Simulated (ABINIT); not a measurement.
Geometry relaxation, with input and output: Ni (part 1 of 3)

The run: geometry relaxation of Ni (2 atoms in the cell). Method and program: Kohn-Sham DFT of a periodic cell, LDA, JTH PAW LDA v2.0, spin-polarised (ABINIT 10.8.3).

The structure derives from a Materials Project entry.

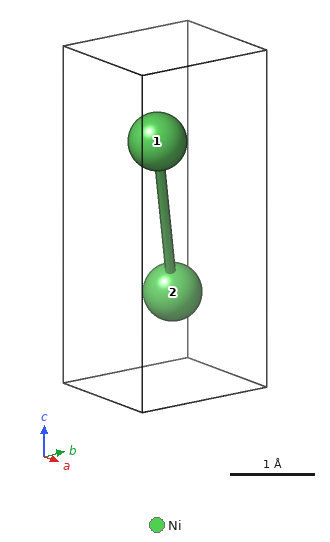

**Figure 1.** The starting structure (ball-and-stick view of the cell of the calculation, seen slightly off an axis; atoms are numbered from 1 in the order of the input). An atom can appear more than once, as a periodic image. Near neighbours in the periodic cell (some may lie outside the picture): Ni has 12 Ni at 2.45 to 2.48 Å.

## The input
```
# Pseudopotentials
pp_dirpath "./"
pseudos "Ni.LDA_PW-JTH.xml"

# Structure
acell 2.4480228978 2.4480228979 4.07280757 Angstrom
rprim
     1.0000000000     0.0000000000     0.0000000000
    -0.5000000000     0.8660254038     0.0000000000
     0.0000000000     0.0000000000     1.0000000000
ntypat 1
znucl 28
natom 2
typat 1 1
xcart
     2.3130464121     1.3354379684     5.7723681492
    -0.0000000002     2.6708759372     1.9241227164
chkprim 0
chksymtnons 0
tolsym 1.0e-6

# Plane-wave basis
ecut 41.0
pawecutdg 63.0

# k points
kptopt 1
ngkpt 8 8 5
nshiftk 1
shiftk 0.0 0.0 0.0

# Exchange and correlation
ixc 7

# Bands and occupations
nband 23
occopt 3
tsmear 0.05 eV

# Spin
nsppol 2
spinat
     0.0000000000     0.0000000000     1.0000000000
     0.0000000000     0.0000000000     1.0000000000

# SCF cycle
nstep 100
tolvrs 1.0e-9

# Output
iomode 3
prtwf 0
prtden 0
prteig 0
prtebands 0
enunit 2

# Relaxation
ionmov 2
ntime 60
tolmxf 5.0e-5
optcell 2
dilatmx 1.08
ecutsm 0.5
```

Run on 4 threads of Arm Neoverse V2, 24 GiB of memory available, shared host.

Command:
```bash
mpirun --bind-to none -np 4 abinit run.abi > log 2>&1
```

## Output
```
.Version 10.8.3 of ABINIT
 Symmetries : space group P6_3/m m c (#194); Bravais hP (primitive hexag.)
================================================================================
 Values of the parameters that define the memory need of the present run
     intxc =       0    ionmov =       2      iscf =      17    lmnmax =      18
     lnmax =       6     mgfft =      48  mpssoang =       3    mqgrid =    3001
     natom =       2  nloc_mem =       2    nspden =       2   nspinor =       1
    nsppol =       2      nsym =      24    n1xccc =       1    ntypat =       1
    occopt =       3   xclevel =       1
       mpw =        2269          nfft =       43200          nkpt =          30
Pmy_natom=         1
 PAW method is used; the additional fine FFT grid is defined by:
   mgfftf=        60    nfftf =     77760
================================================================================
================================================================================

--------------------------------------------------------------------------------
------------- Echo of variables that govern the present computation ------------
--------------------------------------------------------------------------------
 -outvars: echo values of preprocessed input variables --------
            acell      4.6260928268E+00  4.6260928270E+00  7.6964908708E+00 Bohr
              amu      5.86900000E+01
          chkprim           0
      chksymtnons           0
          dilatmx      1.08000000E+00
             ecut      4.10000000E+01 Hartree
           ecutsm      5.00000000E-01 Hartree
           enunit           2
           ionmov           2
              ixc           7
         kptrlatt        8    0    0      0    8    0      0    0    5
          kptrlen      3.70087426E+01
            natom           2
            nband          23
            ngfft          30      30      48
          ngfftdg          36      36      60
             nkpt          30
           nspden           2
           nsppol           2
            nstep         100
             nsym          24
            ntime          60
           ntypat           1
           occopt           3
          optcell           2
        pawecutdg      6.30000000E+01 Hartree
           prtden           0
        prtebands           0
           prteig           0
            prtwf           0
            rprim      1.0000000000E+00  0.0000000000E+00  0.0000000000E+00
                      -5.0000000000E-01  8.6602540380E-01  0.0000000000E+00
                       0.0000000000E+00  0.0000000000E+00  1.0000000000E+00
          spgroup         194
           spinat      0.0000000000E+00  0.0000000000E+00  1.0000000000E+00
                       0.0000000000E+00  0.0000000000E+00  1.0000000000E+00
           tolsym      1.00000000E-06
           tolvrs      1.00000000E-09
           tsmear      1.83746611E-03 Hartree
            typat      1  1
           useylm           1
           xangst      1.2240114485E+00  7.0668333879E-01  3.0546056761E+00
                      -4.0430889613E-10  1.4133666783E+00  1.0182018911E+00
            xcart      2.3130464127E+00  1.3354379680E+00  5.7723681505E+00
                      -7.6403308396E-10  2.6708759376E+00  1.9241227151E+00
             xred      6.6666666633E-01  3.3333333297E-01  7.4999999966E-01
                       3.3333333300E-01  6.6666666630E-01  2.4999999966E-01
            znucl       28.00000

================================================================================

 chkinp: Checking input parameters for consistency.

================================================================================
== DATASET  1 ==================================================================

--- !DatasetInfo
iteration_state: {dtset: 1, }
dimensions: {natom: 2, nkpt: 30, mband: 23, nsppol: 2, nspinor: 1, nspden: 2, mpw: 2269, }
cutoff_energies: {ecut:  41.0, pawecutdg:  63.0, }
electrons: {nelect:   3.60000000E+01, charge:   0.00000000E+00, occopt:   3.00000000E+00, tsmear:   1.83746611E-03, }
meta: {optdriver: 0, ionmov: 2, optcell: 2, iscf: 17, paral_kgb: 0, }
...

 Exchange-correlation functional for the present dataset will be:
  LDA: Perdew-Wang 92 LSD fit to Ceperley-Alder data - ixc=7
  J.P.Perdew and Y.Wang, PRB 45, 13244 (1992)

 Real(R)+Recip(G) space primitive vectors, cartesian coordinates (Bohr,Bohr^-1):
 R(1)=  4.6260928  0.0000000  0.0000000  G(1)=  0.2161651  0.1248030  0.0000000
 R(2)= -2.3130464  4.0063139  0.0000000  G(2)=  0.0000000  0.2496060  0.0000000
 R(3)=  0.0000000  0.0000000  7.6964909  G(3)=  0.0000000  0.0000000  0.1299293
 Unit cell volume ucvol=  1.4264353E+02 bohr^3
 Angles (23,13,12)=  9.00000000E+01  9.00000000E+01  1.20000000E+02 degrees

 Coarse grid specifications (used for wave-functions):

 getcut: wavevector=  0.0000  0.0000  0.0000  ngfft=  30  30  48
         ecut(hartree)=     47.822   => boxcut(ratio)=   2.00340

 Fine grid specifications (used for densities):

 getcut: wavevector=  0.0000  0.0000  0.0000  ngfft=  36  36  60
         ecut(hartree)=     73.483   => boxcut(ratio)=   2.01664

--- Pseudopotential description ------------------------------------------------
- pspini: atom type   1  psp file is ./Ni.LDA_PW-JTH.xml
 Pseudopotential format is: paw10
 basis_size (lnmax)=  6 (lmn_size= 18), orbitals=   0   0   1   1   2   2
 Spheres core radius: rc_sph= 1.81432190
 Shapefunction is SIN type: shapef(r)=[sin(pi*r/rshp)/(pi*r/rshp)]**2
 Radius for shape functions =  1.60094920
 Compensation charge density is not taken into account in XC energy/potential

   1.56814682E+03                                ecore*ucvol(ha*bohr**3)
--------------------------------------------------------------------------------

================================================================================

=== [ionmov= 2] Broyden-Fletcher-Goldfarb-Shanno method (forces)
================================================================================

--- Iteration: ( 1/60) Internal Cycle: (1/1)
--------------------------------------------------------------------------------

---SELF-CONSISTENT-FIELD CONVERGENCE--------------------------------------------

--- !BeginCycle
iteration_state: {dtset: 1, itime: 1, icycle: 1, }
solver: {iscf: 17, nstep: 100, nline: 4, wfoptalg: 10, }
tolerances: {tolvrs: 1.00E-09, }
...

     iter   Etot(hartree)      deltaE(h)  residm     nres2   difmagsph maxmagsph
 ETOT  1  -340.75694026735    -3.408E+02 4.736E+00 1.008E+02 3.069E-01 3.069E-01
 ETOT  2  -342.29276617296    -1.536E+00 8.290E-02 4.155E+02 2.055E-02 3.274E-01
 ETOT  3  -342.01246562523     2.803E-01 2.483E-01 4.156E+00 2.707E-01 5.981E-01
 ETOT  4  -342.01547324859    -3.008E-03 1.709E-02 1.053E+01 2.028E-02 6.184E-01
 ETOT  5  -342.01083800546     4.635E-03 7.075E-03 1.838E+00 3.689E-02 6.553E-01
 ETOT  6  -342.01037820084     4.598E-04 4.077E-03 8.252E-01 1.257E-02 6.678E-01
 ETOT  7  -342.00999513000     3.831E-04 2.354E-03 2.094E-02 1.655E-02 6.844E-01
 ETOT  8  -342.00998824593     6.884E-06 6.950E-03 1.062E-03 3.698E-03 6.881E-01
 ETOT  9  -342.00998795620     2.897E-07 1.565E-03 2.283E-04 6.231E-05 6.882E-01
 ETOT 10  -342.00998784344     1.128E-07 1.836E-03 1.268E-05 4.053E-04 6.877E-01
 ETOT 11  -342.00998783998     3.461E-09 2.761E-04 2.070E-06 8.946E-05 6.878E-01
 ETOT 12  -342.00998783885     1.137E-09 2.617E-04 1.155E-08 1.503E-05 6.878E-01
 ETOT 13  -342.00998783886    -1.501E-11 3.717E-05 7.456E-10 6.023E-07 6.878E-01

 At SCF step   13       nres2   =  7.46E-10 < tolvrs=  1.00E-09 =>converged.

 Cartesian components of stress tensor (hartree/bohr^3)
  sigma(1 1)=  2.72130459E-04  sigma(3 2)=  0.00000000E+00
  sigma(2 2)=  2.72130449E-04  sigma(3 1)=  0.00000000E+00
  sigma(3 3)=  4.08239433E-04  sigma(2 1)=  1.82402807E-12

--- !ResultsGS
iteration_state: {dtset: 1, itime: 1, icycle: 1, }
comment   : Summary of ground state results
lattice_vectors:
- [  4.6260928,   0.0000000,   0.0000000, ]
- [ -2.3130464,   4.0063139,   0.0000000, ]
- [  0.0000000,   0.0000000,   7.6964909, ]
lattice_lengths: [   4.62609,    4.62609,    7.69649, ]
lattice_angles: [ 90.000,  90.000, 120.000, ] # degrees, (23, 13, 12)
lattice_volume:   1.4264353E+02
convergence: {deltae: -1.501E-11, res2:  7.456E-10, residm:  3.717E-05, diffor: null, }
etotal    :  -3.42009988E+02
entropy   :   0.00000000E+00
fermie    :   4.27971847E-01
cartesian_stress_tensor: # hartree/bohr^3
- [  2.72130459E-04,   1.82402807E-12,   0.00000000E+00, ]
- [  1.82402807E-12,   2.72130449E-04,   0.00000000E+00, ]
- [  0.00000000E+00,   0.00000000E+00,   4.08239433E-04, ]
pressure_GPa:  -9.3412E+00
xred      :
- [  6.6667E-01,   3.3333E-01,   7.5000E-01, Ni]
- [  3.3333E-01,   6.6667E-01,   2.5000E-01, Ni]
cartesian_forces: # hartree/bohr
- [ -2.32822412E-28,  -1.34420082E-28,  -0.00000000E+00, ]
- [  2.32822412E-28,   1.34420082E-28,  -0.00000000E+00, ]
force_length_stats: {min:   2.68840164E-28, max:   2.68840164E-28, mean:   2.68840164E-28, }
...

 Integrated electronic and magnetization densities in atomic spheres:
 ------------------------------------------------------------------------------------------------------------
 Radius=ratsph(iatom), smearing ratsm=  0.0000. Diff(up-dn)=approximate z local magnetic moment.
    Atom    Radius    up_density   dn_density  Total(up+dn)  Diff(up-dn)
    1 Ni   1.81432     8.272542     7.584719     15.857261     0.687823
    2 Ni   1.81432     8.272542     7.584719     15.857261     0.687823
 ------------------------------------------------------------------------------------------------------------
  Sum:                16.545083    15.169438     31.714521     1.375645
 Total magnetization (from the atomic spheres):                1.375645
 Total magnetization (exact up - dn):                          1.325343

---OUTPUT-----------------------------------------------------------------------

 Cartesian coordinates (xcart) [bohr]
  2.31304641266403E+00  1.33543796804942E+00  5.77236815050600E+00
 -7.64033083958124E-10  2.67087593755058E+00  1.92412271509400E+00
 Reduced coordinates (xred)
  6.66666666333946E-01  3.33333332970972E-01  7.49999999660626E-01
  3.33333333000612E-01  6.66666666304306E-01  2.49999999660625E-01
 Cartesian forces (fcart) [Ha/bohr]; max,rms= 2.32822E-28 1.55215E-28 (free atoms)
 -2.32822411825312E-28 -1.34420082138307E-28 -0.00000000000000E+00
  2.32822411825312E-28  1.34420082138307E-28 -0.00000000000000E+00
 Gradient of E wrt nuclear positions in reduced coordinates (gred)
  1.07705808926175E-27  4.77615030837310E-44  0.00000000000000E+00
 -1.07705808926175E-27 -4.77615030837310E-44 -0.00000000000000E+00
 Scale of Primitive Cell (acell) [bohr]
  4.62609282679314E+00  4.62609282698211E+00  7.69649087082399E+00
 Real space primitive translations (rprimd) [bohr]
  4.62609282679314E+00  0.00000000000000E+00  0.00000000000000E+00
 -2.31304641349105E+00  4.00631390850346E+00  0.00000000000000E+00
  0.00000000000000E+00  0.00000000000000E+00  7.69649087082399E+00
 Unitary Cell Volume (ucvol) [Bohr^3]=  1.42643529535440E+02
 Angles (23,13,12)= [degrees]
  9.00000000000000E+01  9.00000000000000E+01  1.19999999999554E+02
 Lengths [Bohr]
  4.62609282679314E+00  4.62609282704445E+00  7.69649087082399E+00
 Stress tensor in cartesian coordinates (strten) [Ha/bohr^3]
  2.72130458535594E-04  1.82402806813296E-12  0.00000000000000E+00
  1.82402806813296E-12  2.72130449437427E-04  0.00000000000000E+00
  0.00000000000000E+00  0.00000000000000E+00  4.08239432757126E-04
 Total energy (etotal) [Ha]= -3.42009987838862E+02

--- Iteration: ( 2/60) Internal Cycle: (1/1)
--------------------------------------------------------------------------------

---SELF-CONSISTENT-FIELD CONVERGENCE--------------------------------------------

--- !BeginCycle
iteration_state: {dtset: 1, itime: 2, icycle: 1, }
solver: {iscf: 17, nstep: 100, nline: 4, wfoptalg: 10, }
tolerances: {tolvrs: 1.00E-09, }
...

     iter   Etot(hartree)      deltaE(h)  residm     nres2   difmagsph maxmagsph
 ETOT  1  -342.08246338338    -3.421E+02 8.415E+01 1.060E+02 5.321E-01 5.321E-01
 ETOT  2  -342.23928051398    -1.568E-01 4.882E-01 2.912E+02 1.878E-01 7.200E-01
 ETOT  3  -342.00793455520     2.313E-01 5.150E-02 1.603E+00 6.334E-02 6.566E-01
 ETOT  4  -342.01108922291    -3.155E-03 1.830E-03 1.791E-01 1.395E-02 6.706E-01
 ETOT  5  -342.01093067350     1.585E-04 8.013E-04 6.401E-02 2.956E-03 6.735E-01
 ETOT  6  -342.01090288093     2.779E-05 5.610E-05 1.446E-03 3.739E-03 6.773E-01
 ETOT  7  -342.01090536819    -2.487E-06 1.608E-05 2.536E-04 2.448E-03 6.797E-01
 ETOT  8  -342.01090519767     1.705E-07 4.145E-06 2.679E-05 4.865E-04 6.802E-01
 ETOT  9  -342.01090518374     1.393E-08 4.223E-06 1.818E-05 7.619E-05 6.801E-01
 ETOT 10  -342.01090516609     1.765E-08 2.204E-06 2.299E-08 4.043E-05 6.802E-01
 ETOT 11  -342.01090516621    -1.170E-10 2.883E-06 6.989E-09 1.472E-06 6.802E-01
 ETOT 12  -342.01090516620     2.501E-12 2.784E-06 2.300E-10 1.104E-06 6.802E-01

 At SCF step   12       nres2   =  2.30E-10 < tolvrs=  1.00E-09 =>converged.

 Cartesian components of stress tensor (hartree/bohr^3)
  sigma(1 1)=  6.72174233E-05  sigma(3 2)=  0.00000000E+00
  sigma(2 2)=  6.72174137E-05  sigma(3 1)=  0.00000000E+00
  sigma(3 3)=  1.83303994E-04  sigma(2 1)=  1.92669104E-12

--- !ResultsGS
iteration_state: {dtset: 1, itime: 2, icycle: 1, }
comment   : Summary of ground state results
lattice_vectors:
- [  4.5883258,   0.0000000,   0.0000000, ]
- [ -2.2941629,   3.9736067,   0.0000000, ]
- [  0.0000000,   0.0000000,   7.6022305, ]
lattice_lengths: [   4.58833,    4.58833,    7.60223, ]
lattice_angles: [ 90.000,  90.000, 120.000, ] # degrees, (23, 13, 12)
lattice_volume:   1.3860540E+02
convergence: {deltae:  2.501E-12, res2:  2.300E-10, residm:  2.784E-06, diffor: null, }
etotal    :  -3.42010905E+02
entropy   :   0.00000000E+00
fermie    :   4.45847572E-01
cartesian_stress_tensor: # hartree/bohr^3
- [  6.72174233E-05,   1.92669104E-12,   0.00000000E+00, ]
- [  1.92669104E-12,   6.72174137E-05,   0.00000000E+00, ]
- [  0.00000000E+00,   0.00000000E+00,   1.83303994E-04, ]
pressure_GPa:  -3.1161E+00
xred      :
- [  6.6667E-01,   3.3333E-01,   7.5000E-01, Ni]
- [  3.3333E-01,   6.6667E-01,   2.5000E-01, Ni]
cartesian_forces: # hartree/bohr
- [  1.17369400E-28,   6.09869290E-28,  -0.00000000E+00, ]
- [ -1.17369400E-28,  -6.09869290E-28,  -0.00000000E+00, ]
force_length_stats: {min:   6.21060485E-28, max:   6.21060485E-28, mean:   6.21060485E-28, }
...

 Integrated electronic and magnetization densities in atomic spheres:
```

Run time: the LDA cell relaxation behind this (2 atoms in its input) took 2.1 min (wall time) on 4 MPI ranks of Arm Neoverse V2. The machine was shared with other jobs, which can slow a run.
